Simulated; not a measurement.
**Field-gradient calculation, with input and output: Fe**

- system: Fe (P6₃/mmc, 2 atoms in the cell)
- method: DFT, PBEsol, PAW with the program's default frozen-core files, scalar-relativistic, no spin polarisation

The structure derives from a Materials Project entry. It belongs to a series of runs on one base structure; here: zz strain of -3 %, PAW files. Figures and captions count atoms from 1; the log counts them from 0 in places.

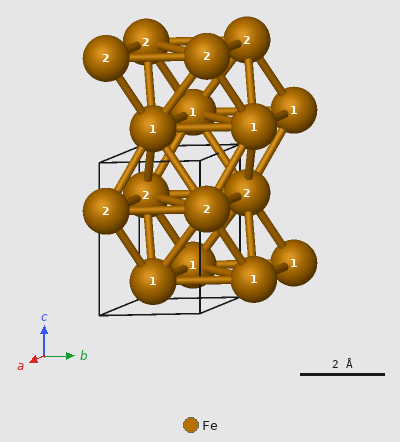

The structure (ball-and-stick view of the cell of the calculation, repeated 2 × 2 × 2, seen slightly off an axis; atoms are numbered from 1 in the order of the input). Near neighbours in the crystal (not all of them lie inside the picture): Fe has 12 Fe at 2.33 to 2.43 Å.

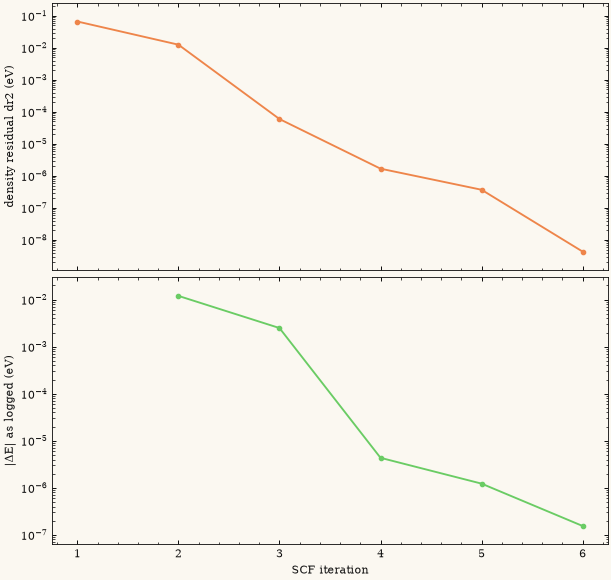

Convergence of the self-consistent field: density residual dr2 and size of the energy change against the SCF iteration. The residual falls at every step.

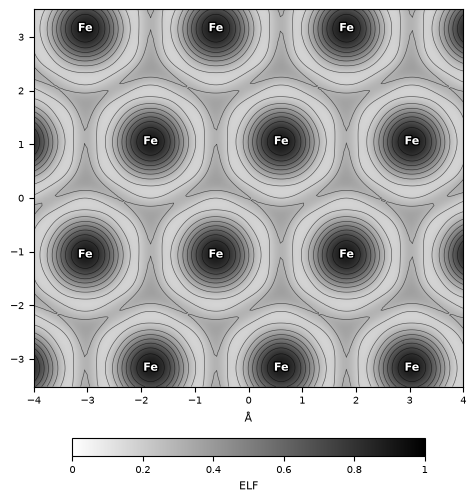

Electron localisation function on the (001) plane of the conventional cell. Atoms in the plane: Fe. Fe–Fe (2.43 Å): the ELF is about 0.30 at the midpoint; no shared electron pair. The strong features right at Fe lie inside the PAW spheres (semicore, d or f shells) and say nothing about bonding. The fields are those of the smooth PAW valence density.

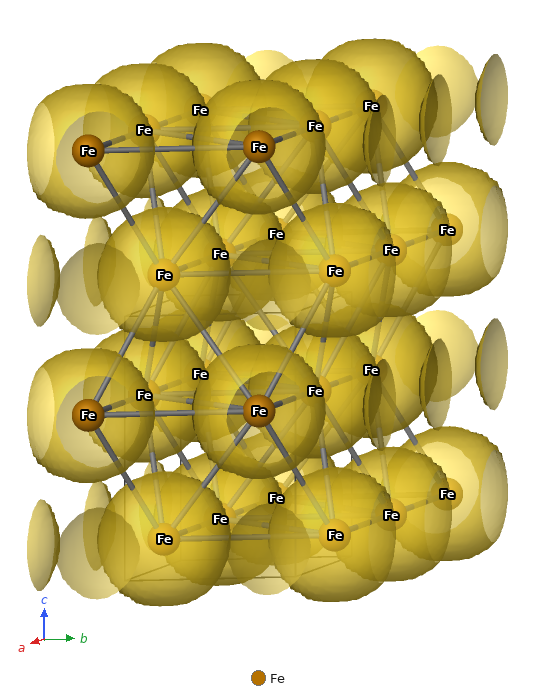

Isosurface of the valence electron density at 0.6 e/Å³ (yellow), seen slightly off an axis. Sticks mark near contacts. The outline is the cell set on symmetry axes. At this value the density breaks into separate islands; it holds about 85 % of the electrons treated as valence (semicore included). It is pinched off along the Fe–Fe (2.33 Å) and Fe–Fe (2.43 Å) contacts. On the grid the lowest density along these lines, outside the cores, is 0.47 e/Å³ (Fe–Fe, 2.33 Å) and 0.4 e/Å³ (Fe–Fe, 2.43 Å).

The input and output of the run follow.

### Input file
```yaml
crystal:
  lattice:
    - [2.4341575853, 0.0, 0.0]
    - [-1.2170787927, 2.1080423057, 0.0]
    - [0.0, 0.0, 3.7266764359]
  atoms:
    - { symbol: Fe, position: [0.3333333333, 0.6666666667, 0.25] }
    - { symbol: Fe, position: [0.6666666667, 0.3333333333, 0.75] }
kpoints:
  mp_grid: { grid: [17, 17, 10] }
scf:
  occupations: { method: fermi_dirac, width: 0.08 }
hamiltonian:
  xc: pbesol
  pseudopotentials: { kind: paw }
output:
  forces: true
  stress: true
  eigenvalues: true
  efg: { contact_densities: true }
  write_density: true
  write_potential: true
  elf: true
  volumetric_format: npy
```

Run as:
```bash
dft run input.yaml --threads 1 --pin off --max-ram 3072MiB --backend cpu --events-out ev --progress --plain --runs-dir out
```

### Output
```
Engine: dft, x86_64-unknown-linux-gnu
Pseudopotentials: kind: paw
Pseudopotential: Fe, paw, valence charge 16, recommended cutoff 420 eV (normal), Fe.paw
Functional definition: PBEsol
  exchange = pbesol_x
  correlation = pbesol_c
Crystal: 2 atoms, lattice volume = 19.123 Å³
Basis set: ecut = 420 eV, 379 PW (Γ), exchange–correlation on 36×36×50 points (8 copies of the dense FFT grid, shifted against one another)
Bands: 20, of which v1, the nominal top of the filled ones, is band 16 counted from 1 (15 counted from 0)
Symmetry: 24 space group operations
Space group: P63/mmc (ITA 194), of the structure as read, at distance tolerance 2.7e-5 Å
k-points: 198 of 2890
Non-local potential: Fe, projectors of the file, l = 0: 3, l = 1: 2, l = 2: 3, l = 3: 1
PAW form: soft (Blöchl's): semilocal exchange-correlation on the pseudo side does not see the compensation charge
PAW frozen core: Fe, regenerated for the run's functional, and the local potential with it (the file was generated under x = pbe(κ = 0.804, μ = 0.2195149727645171), c = pbe(β = 0.06672455060314922))
PAW one-centre angular grid: Fe, 590 points (default); XC on 64 Gauss nodes
Initial density: superposition of atomic densities (neutral atoms: chi_scale 0, normalization atom), corrected by the library's trained network
Initial wavefunctions: pseudopotential atomic-orbital guess
Functional: x = pbesol(κ = 0.804, μ = 0.12345679012345678), c = pbesol(β = 0.046)
SCF iter   1: F=—  HF=-8897.752775 eV  |F-HF|=—  |Δ(HF+E_count)|=         —  Δρ=2.49e-2  dr2=6.62e-2  ethr=1.77e-3  ⟨swp⟩=5.2  Hψ=33463  notcnv=0  defer=124
automatic band count: the SCF goes on with 24 bands, as 20 were too few: the levels above may hold too much charge
preconditioner: auto → none  [metal: Δε(μ)=0.001 eV  Ē_g=11.367 eV  σ=0.080 eV  W_gap=0.00  n_scr=2 (ndim 8)  ℏωp=34.0 eV  f_vac=0.000  D(μ)=2.34/eV (n_scr^D=34)  sad-step TF]
SCF iter   2: F=—  HF=-8897.740734 eV  |F-HF|=—  |Δ(HF+E_count)|=   1.20e-2  Δρ=1.05e-2  dr2=1.25e-2  ethr=2.07e-4  ⟨swp⟩=2.1  Hψ=7522  notcnv=0  defer=189
SCF iter   3: F=—  HF=-8897.738243 eV  |F-HF|=—  |Δ(HF+E_count)|=   2.49e-3  Δρ=7.90e-4  dr2=5.96e-5  ethr=3.91e-5  ⟨swp⟩=2.1  Hψ=6704  notcnv=0  defer=188
SCF iter   4: F=—  HF=-8897.738239 eV  |F-HF|=—  |Δ(HF+E_count)|=   4.35e-6  Δρ=1.82e-4  dr2=1.68e-6  ethr=1.86e-7  ⟨swp⟩=2.1  Hψ=7793  notcnv=0  defer=188
SCF iter   5: F=—  HF=-8897.738240 eV  |F-HF|=—  |Δ(HF+E_count)|=   1.23e-6  Δρ=8.44e-5  dr2=3.69e-7  ethr=5.26e-9  ⟨swp⟩=2.1  Hψ=7006  notcnv=0  defer=188
SCF iter   6: F=-8897.738240 eV  HF=-8897.738240 eV  |F-HF|=8.08e-9  |Δ(HF+E_count)|=   1.55e-7  Δρ=9.39e-6  dr2=4.33e-9  ethr=3.13e-10  ⟨swp⟩=11.2  Hψ=31774  notcnv=0
SCF 1 converged in 6 iterations: F = -8897.738240 eV  dr2 = 4.33e-9
  greatest PAW one-centre occupation: 1.000 electrons in one spin orbital (limit 2), on the Fe atom at site 1 (counted from 0), in its partial waves of l = 0
SCF converged after 6 iterations
Free energy (F): -8897.738240 eV
Harris-Foulkes:  -8897.738240 eV  (|F-HF|=8.08e-9)
Internal energy: -8897.688686 eV  (E = F + TS)
E sigma→0 (E₀):  -8897.713463 eV
Entropy (-TS):   -0.049554 eV (-24.777 meV/atom)
Fermi energy:    22.593457 eV
--- Per-component energies (eV) ---
  E_band       = -307.105885
  E_kinetic    = 716.151400
  E_local      = -3695.475627  (includes V_loc(G=0)·N_el)
  E_nonlocal   = 427.689722
  E_hartree    = 1570.406362
  E_xc         = -239.483968
  E_vxc        = -309.865752  (∫ρ·V_xc dr)
  E_paw        = -2663.996692  (= ΣΔE_a)
  E_vpaw       = -586.424195  (= ΣTr[D̂ρ^β])
  E_aug_tail   = 0.001719  (compensation charges beyond the density's cutoff)
  E_ewald      = -5013.340004
  E_core_change = 0.358403  (= ΣΔE_core)
  E_smearing   = -0.049554  (= −TS)
  E_closure    = -0.000000  (closes the sum)
  Σ components = -8897.738240   (vs F -8897.738240, Δ=0.00e0)
--- Forces (eV/Å), atoms counted from 1 ---
  atom   1  Fe     0.00000000     0.00000000     0.00000000
  atom   2  Fe    -0.00000000    -0.00000000     0.00000000
  max |Σ_I F_I| component: 2.31e-18 eV/Å
--- Stress (GPa, compression-positive) ---
        3.993168       0.000000       0.000000
        0.000000       3.993168       0.000000
        0.000000       0.000000      21.608894
  P = ⅓ Tr σ = 9.8651 GPa (98.651 kbar)
--- PAW observables at the nuclei: V_zz in 10²¹ V/m², potentials from the cell's mean, atoms counted from 1 ---
  atom   1  Fe V_zz =    -0.845566   η = 0.0000   by run symmetry: allowed
            electrostatic potential = -3216.456500 V   contact ρ = 100360.716810 e/Å³
  atom   2  Fe V_zz =    -0.845566   η = 0.0000   by run symmetry: allowed
            electrostatic potential = -3216.456500 V   contact ρ = 100360.716810 e/Å³
--- Band table (eV; the first three rows and the last of 198) ---
  k-point 0: bands = ["-64.4919", "-64.2916", "-31.0679", "-30.3789", "-30.3789", "-30.2371", "-30.2371", "-30.1930", "13.1497", "17.1650", "20.7155", "20.7155", "21.1187", "21.2988", "21.2988", "21.4836", "21.4836", "23.3949", "23.3949", "23.4906", "32.4524", "43.9297", "47.9002", "48.8965"]
  k-point 1: bands = ["-64.4870", "-64.2965", "-31.0473", "-30.3755", "-30.3755", "-30.2405", "-30.2405", "-30.2152", "13.2744", "17.1653", "20.6371", "20.6371", "21.0684", "21.2374", "21.2374", "21.6273", "21.6273", "23.0852", "23.4021", "23.4021", "33.0489", "43.8562", "47.5996", "48.9714"]
  k-point 2: bands = ["-64.4728", "-64.3108", "-30.9872", "-30.3654", "-30.3654", "-30.2795", "-30.2506", "-30.2506", "13.6412", "17.1338", "20.5105", "20.5105", "20.9277", "21.0779", "21.0779", "21.9426", "21.9426", "22.1649", "23.4013", "23.4013", "34.5680", "43.6760", "46.8904", "48.2578"]
  k-point 197: bands = ["-64.3013", "-64.3013", "-30.8753", "-30.8753", "-30.6307", "-30.6307", "-30.3242", "-30.3242", "18.6509", "18.6509", "19.1495", "19.1495", "20.1372", "20.1372", "21.8456", "21.8456", "23.3839", "23.3839", "29.4547", "29.4547", "31.9568", "31.9568", "34.8217", "34.8217"]
```

### File rho_z.tsv
```
# z_ang	rho[e/angstrom^3]
# format = dft-planar-average/11
# lattice	2.434157585	0.000000000	0.000000000
# lattice	-1.217078793	2.108042306	0.000000000
# lattice	0.000000000	0.000000000	3.726676436
# sites	2
# site	26	-0.000000000	1.405361537	0.931669109
# site	26	1.217078793	0.702680769	2.795007327
0.000000	4.235677e-1
0.149067	4.684363e-1
0.298134	6.793902e-1
0.447201	1.188019e0
0.596268	2.056747e0
0.745335	3.083186e0
0.894402	3.714979e0
1.043469	3.488095e0
1.192536	2.578824e0
1.341604	1.580892e0
1.490671	8.893974e-1
1.639738	5.445604e-1
1.788805	4.332151e-1
1.937872	4.332151e-1
2.086939	5.445604e-1
2.236006	8.893974e-1
2.385073	1.580892e0
2.534140	2.578824e0
2.683207	3.488095e0
2.832274	3.714979e0
2.981341	3.083186e0
3.130408	2.056747e0
3.279475	1.188019e0
3.428542	6.793902e-1
3.577609	4.684363e-1
```

### File v_z.tsv
```
# z_ang	v_es[eV]	v_tot[eV]
# format = dft-planar-average/11
# xc	pbesol
# density_cutoff_ev	1680
# datasets	Fe=:simpson_from_first_knot:soft:shift=-844433
# lattice	2.434157585	0.000000000	0.000000000
# lattice	-1.217078793	2.108042306	0.000000000
# lattice	0.000000000	0.000000000	3.726676436
# sites	2
# site	26	-0.000000000	1.405361537	0.931669109
# site	26	1.217078793	0.702680769	2.795007327
0.000000	1.941273e1	7.334508e0
0.149067	1.798194e1	5.666639e0
0.298134	1.445566e1	1.468365e0
0.447201	1.010869e1	-3.829413e0
0.596268	6.109070e0	-8.820266e0
0.745335	3.252640e0	-1.247115e1
0.894402	1.961103e0	-1.414867e1
1.043469	2.394766e0	-1.358325e1
1.192536	4.506277e0	-1.085938e1
1.341604	8.002997e0	-6.440744e0
1.490671	1.230865e1	-1.133582e0
1.639738	1.639804e1	3.794523e0
1.788805	1.903853e1	6.900617e0
1.937872	1.903853e1	6.900617e0
2.086939	1.639804e1	3.794523e0
2.236006	1.230865e1	-1.133582e0
2.385073	8.002997e0	-6.440744e0
2.534140	4.506277e0	-1.085938e1
2.683207	2.394766e0	-1.358325e1
2.832274	1.961103e0	-1.414867e1
2.981341	3.252640e0	-1.247115e1
3.130408	6.109070e0	-8.820266e0
3.279475	1.010869e1	-3.829413e0
3.428542	1.445566e1	1.468365e0
3.577609	1.798194e1	5.666639e0
```

### Results in brief

| quantity | value |
| --- | --- |
| outcome | converged |
| space group (tolerance 0.01 Å) | P6₃/mmc (194) |
| electrons treated | 32 |
| free energy | −8897.7382 eV |
| Fermi energy | 22.593 eV |
| pressure | 9.87 GPa |
| field gradient V_zz (10²¹ V/m²) | Fe −0.85, Fe −0.85 |
| largest force (length of the vector) | under 0.001 eV/Å |
| hardware | 1 thread of Intel Xeon (Sapphire Rapids), 64 GiB of memory available, shared host |
| wall time | 5.6 s |
| peak memory | 0.43 GiB |

The run has no spin polarisation, so a magnetic state may lie lower.
